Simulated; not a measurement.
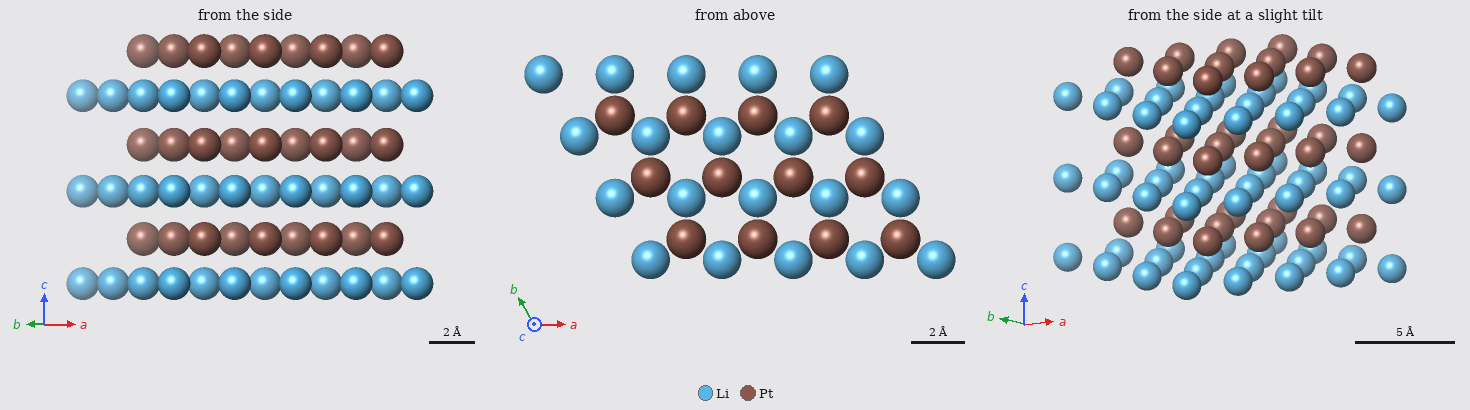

A spheres-only picture of a periodic slab, seen from the side, from above and from the side at a slight tilt. The surface normal points up in side views; the vacuum is left out. 4×3 cells are drawn in the plane, with atoms at the edges repeated.

The cell holds 3 Li, 3 Pt. The slab was cut from bulk LiPt (P-6m2).

Which species face the vacuum on either side?

The top face ends in Pt, the bottom face in Li. The faces differ, so the slab can carry a dipole.

How far apart are the outermost atoms along the normal?

About 10 Å from the lowest to the highest atom.

What layers make up the slab, from top to bottom?

Six planes: Pt / Li / Pt / Li / Pt / Li.

What facet is shown?

(0 0 1).

Results below were computed with an electronic-structure code, DFT PBEsol, scalar-relativistic, plane waves, PAW; the settings were E_cut = 420 eV, a 15×15×1 mesh of k-points, Gaussian smearing of 0.1 eV, no spin polarisation.

Estimate the work function for the two faces.

5.78 eV at the top and 3.81 eV at the bottom.

Provenance: a structure based on an entry of the Crystallography Open Database, from which, or from its relaxed cell, a slab was cut. The atoms were relaxed in a fixed cell with DFT PBEsol, scalar-relativistic, plane waves, PAW.

Timing: the PBEsol relaxation behind this (6 atoms in its input) took 35 s (wall time) on 2 threads of Arm Neoverse V2, with a peak memory of 0.46 GiB. Command: `dft run input.yaml --threads 2 --pin off --max-ram 5632MiB --backend cpu --events-out ev --progress --plain --runs-dir out`. The host was shared with other jobs. The program was a development build.
